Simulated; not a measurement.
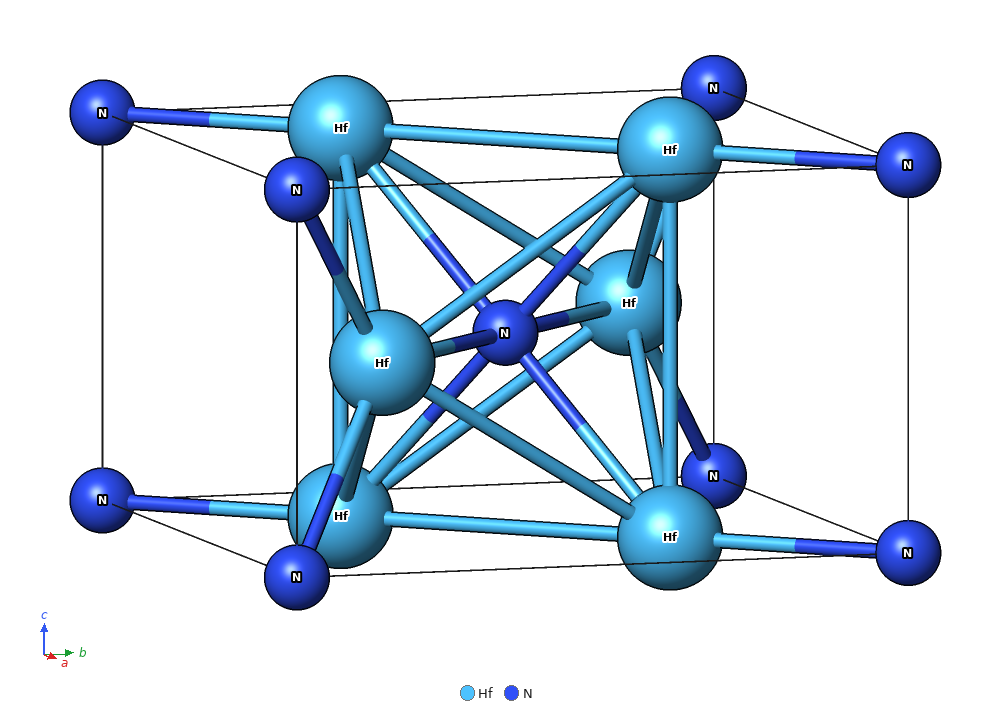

Figure: ball-and-stick view slightly off an axis. One conventional unit cell is framed, with atoms on its boundary repeated. Cell: a = 5.30 Å, b = 5.30 Å, c = 3.23 Å, α = 90.00°, β = 90.00°, γ = 90.00°.

It goes back to a structure listed in the Materials Project. Earlier steps of the study may have refined or changed the cell and positions. It was run through an electronic-structure code as a DFT input.

Notes on the structure:

The structure is one of Hf$_{2}$N. Its lattice is primitive tetragonal, its space group P4_2/mnm (No. 136). Cell content 4 Hf, 2 N; Z = 2. The coordination, counted out to bonding distance, is Hf 14 and N 6. Some metal-metal contacts may not be counted.

Method: DFT PBEsol, scalar-relativistic, plane waves, PAW; wavefunction cutoff 420 eV, an 8×8×12 grid in reciprocal space, Gaussian smearing of 0.1 eV, no spin polarisation.

What does the calculation say: metal or gapped?

No gap: in this calculation bands cross the Fermi level.

Predict the Bader charges.

Hf +0.97 e; N -1.93 e.

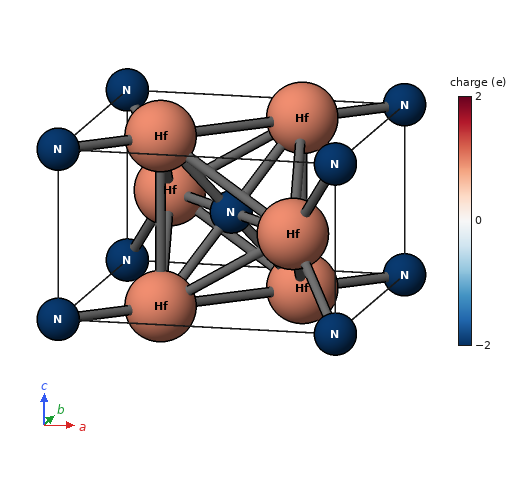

The atoms coloured by those charges. The run's cell of 6 atoms is drawn.

Does the calculation find this structure at rest?

Yes. All forces vanish to within 0.01 eV/Å. The pressure is 0.0 GPa, close to zero.

A run of the PBEsol single point behind this (6 atoms in its input) took 1.9 min of wall time on one thread of Intel Xeon 6975P-C (Granite Rapids), with a peak memory of 1.2 GiB. The command was `dft run input.yaml --threads 1 --pin off --max-ram 2560MiB --backend cpu --events-out ev --progress --plain --runs-dir out`. The host was shared with other jobs. The program was a development build.
